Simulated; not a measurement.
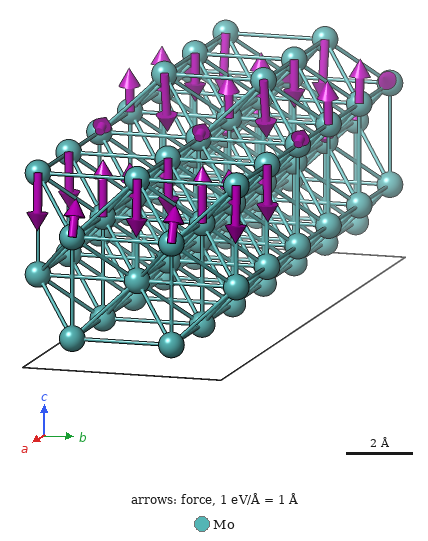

Starting geometry of a slab of composition Mo (cut from the Im-3m phase) with the computed forces as purple arrows. A ball-and-stick model of the 1 × 2 repeat of the cell, outlined in the plane, without the vacuum (origin shifted), seen slightly off an axis.

Case: stripe over 3 of 6 cells, two steps. 12 atoms are held fixed.

These are results of DFT PBE, scalar-relativistic, plane waves, PAW, not measurements. Set-up: plane-wave cutoff 420 eV; k-point mesh 2 × 10 × 1; occupations gaussian; smearing width 0.1 eV; no spin polarisation; dipole correction; atoms relaxed in a fixed cell; force threshold 0.02 eV/Å; at most 45 steps.

**What follows when this structure is relaxed?**

It isn't relaxed: the largest force vector, on Mo atoms, is 1.91 eV/Å. The final displacements follow the starting forces only in part (cosine between the two patterns 0.84). After 6 geometry steps the energy has fallen by 1.214 eV per cell of the calculation. Largest force component left free by the constraints: 1.9 eV/Å at the start, 0.002 eV/Å at the end. The largest moves, 0.22 Å, are those of Mo atoms. The cell doesn't change. Some distances before and after: Mo–Mo 2.737 → 2.553 Å, Mo–Mo 3.160 → 2.980 Å, Mo–Mo 2.737 → 2.615 Å, Mo–Mo 3.160 → 3.048 Å. Cost: 24 min on 4 threads of Intel(R) Xeon(R) Processor @ 2.50GHz (Skylake/Cascade Lake) (shared host), peak memory 5.3 GiB.
